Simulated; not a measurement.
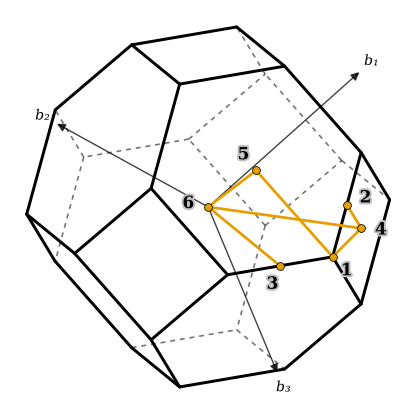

Crystal: W, the end point of a relaxation with DFT PBEsol, scalar-relativistic, plane waves, PAW; the starting structure was generated, so it need not be a known form of this composition. The first Brillouin zone of a face-centred cubic lattice (cF; extended symbol cF2) is drawn with its special points numbered. All values are computed from the atomic coordinates in the standard setting (tolerance 0.002 Å).

a = 3.998 Å, b = 3.998 Å, c = 3.998 Å, α = 90.00°, β = 90.00°, γ = 90.00°.

Labels and path follow the convention of Hinuma et al. (2017), as computed by seekpath; the arrows show the directions of the reciprocal primitive vectors b₁, b₂, b₃, in which coordinates are given.

Which special point is each number?

Answer.
```tsv
no.	label	coordinates
1	W	(1/2, 1/4, 3/4)
2	U	(5/8, 1/4, 5/8)
3	K	(3/8, 3/8, 3/4)
4	X	(1/2, 0, 1/2)
5	L	(1/2, 1/2, 1/2)
6	Γ	(0, 0, 0)
```

Time and hardware: the PBEsol cell relaxation behind this needed 9.4 s of wall time on one thread (processor not recorded). The program was a development build.
